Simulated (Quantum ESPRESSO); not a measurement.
System: ZrSiO4, space group I4_1/amd (No. 141), 12 atoms in the primitive cell. The cell is scaled at fixed shape and fractional positions. At 11.32 Å³/atom, a = 6.694 Å, c = 6.061 Å (tetragonal axes). Method: PBE, SSSP 1.3 efficiency PBE, no spin polarisation, no spin-orbit coupling, 6×6×6 k mesh, 748 eV cutoff, Fermi-Dirac smearing of 0.05 eV (Quantum ESPRESSO 7.5).

At 11.32 Å³/atom the lowest conduction levels at the points plotted lie 4.58 eV (X), 4.70 eV (N), 4.74 eV (Γ) and 4.54 eV (the mesh minimum) above the valence top at Γ.

Q: How does each level move from 10.88 Å³/atom to 11.53 Å³/atom?

A: X falls by 0.29 eV, N falls by 0.32 eV, Γ falls by 0.34 eV and the mesh minimum falls by 0.30 eV. Straight lines against ln V have slopes of −5.1 eV at X, −5.6 eV at N, −5.9 eV at Γ and −5.2 eV at the mesh minimum.

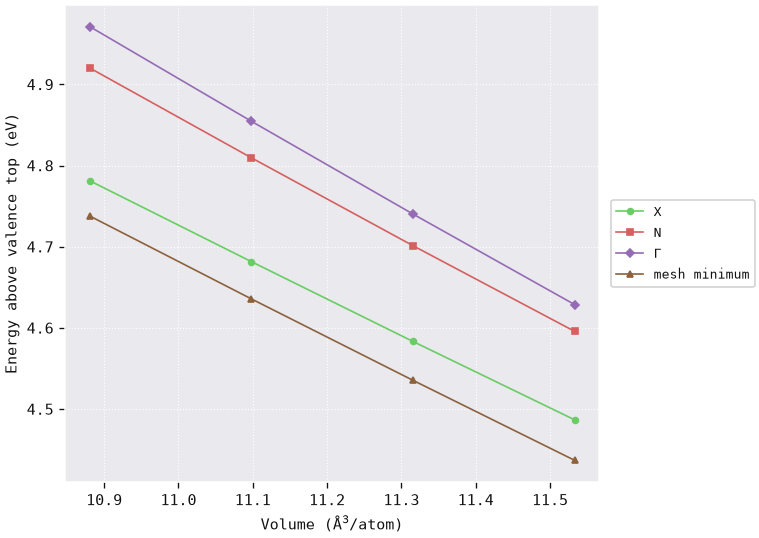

Lowest conduction level at each named k point, counted from the valence-band top at Γ, and the lowest one over the whole k mesh (the mesh minimum, which lies off these points). In reduced coordinates of the cell that was run, X is (0, 0, 0.5) and N is (0, 0.5, 0).

| volume | X (eV) | N (eV) | Γ (eV) | mesh minimum (eV) | pressure (GPa) |
| --- | --- | --- | --- | --- | --- |
| 10.88 Å³/atom | 4.78 | 4.92 | 4.97 | 4.74 | 6.7 |
| 11.10 Å³/atom | 4.68 | 4.81 | 4.85 | 4.64 | 1.9 |
| 11.32 Å³/atom | 4.58 | 4.70 | 4.74 | 4.54 | −2.5 |
| 11.53 Å³/atom | 4.49 | 4.60 | 4.63 | 4.44 | −6.4 |

LDA, GGA and most meta-GGA functionals understate gaps.

Cost: 4 timed runs behind this (PBE single point; inputs of 12 atoms) took 2.8 to 3.3 min of wall time each, on 2 MPI ranks of Arm Neoverse V1. Launch command: `OMP_NUM_THREADS=1 mpirun -n 2 pw.x -nk 2 -in pw.in > pw.out`. The hosts were shared with other jobs.
